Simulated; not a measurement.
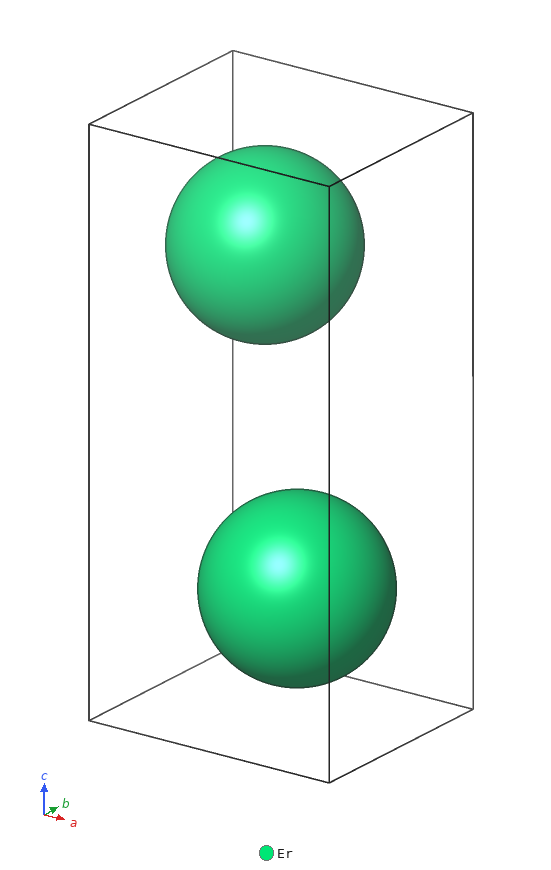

Drawn in the spheres-only manner and seen slightly off an axis. The edges of the conventional unit cell are marked.

Lattice: a = 3.56 Å, b = 3.56 Å, c = 5.59 Å, α = 90.00°, β = 90.00°, γ = 120.00°.

> Determine the atoms per cell.

2 (erbium), counting shared atoms by their share.

> State the space group and its number.

P6_3/mmc (No. 194), with Er on 2d.

> Identify the structure type.

Hexagonal close-packed (Mg type).

The structure comes from a structure as deposited in the Crystallography Open Database. Earlier steps of the study may have refined or changed the cell and positions. It went into a calculation with the program.

Run time: the run behind this (4 atoms in its input) needed 88 s of wall time on 2 threads (processor not recorded). The program was a development build.
